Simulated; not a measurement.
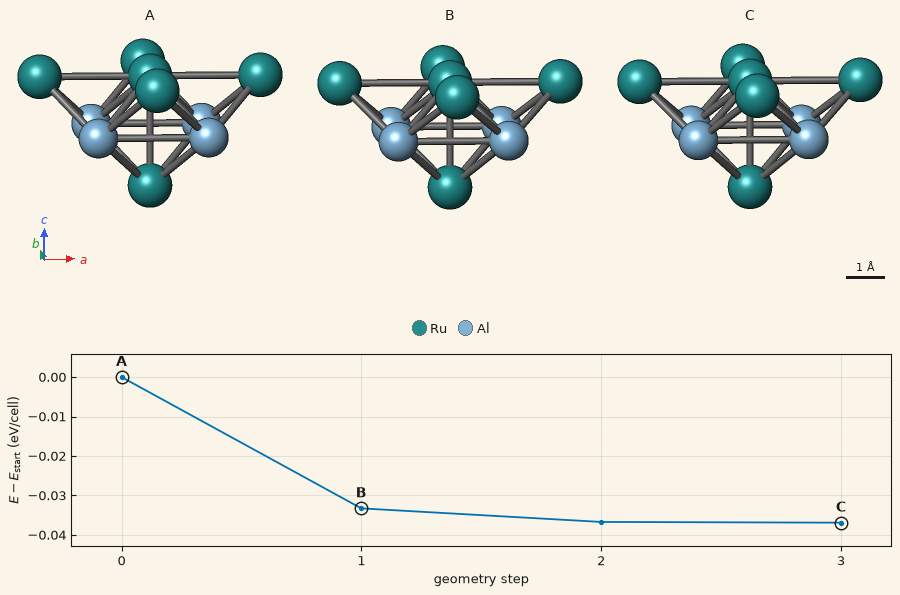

Frames of a constrained relaxation of a slab of composition Al3Ru4 (cut from the Pm-3m phase), marked on the history of the run. The picture is a ball-and-stick view of the atoms within 4.2 Å of the atom that moves most (axes of the 3 × 3 repeat of the cell, outlined in the plane, without the vacuum), seen from a free direction.

Case: clean slab, lower half held. The slab is the (1 0 0) face of AlRu. 3 atoms are held fixed.

The calculation used DFT PBEsol, scalar-relativistic, plane waves, PAW. Settings: plane-wave cutoff 420 eV; k-point mesh 10 × 10 × 1; occupations gaussian; smearing width 0.1 eV; no spin polarisation; dipole correction; atoms relaxed in a fixed cell; force threshold 0.03 eV/Å; at most 70 steps.

### Describe the path.

The largest move is that of a Ru atom, 0.14 Å along the normal (−c). By element the largest moves are Ru 0.14 Å, Al 0.05 Å. The lattice vectors keep their values. Near-neighbour distances that change, for instance: Ru–Ru 2.976 → 2.876 Å, Al–Ru 2.578 → 2.528 Å, Al–Ru 2.578 → 2.571 Å. The energy falls by 36.9 meV per cell of the calculation in 3 geometry steps. Largest force component left free by the constraints: 0.67 eV/Å at the start, 0.0063 eV/Å at the end. Cost: 40 s on 2 threads of Intel(R) Xeon(R) Platinum 8375C CPU @ 2.90GHz (Ice Lake), on a shared host, peak memory 0.58 GiB. From step 0 to 1: a Ru atom moves most (0.18 Å), energy −33.3 meV per cell of the calculation. From step 1 to 3: a Ru atom moves most (0.04 Å), energy −3.6 meV per cell of the calculation.

```
step  E − E(0), meV/atom  largest force component, eV/Å
   0                0.00                         0.6669
   1               -4.75                         0.1172
   2               -5.24                         0.0573
   3               -5.27                         0.0063
```
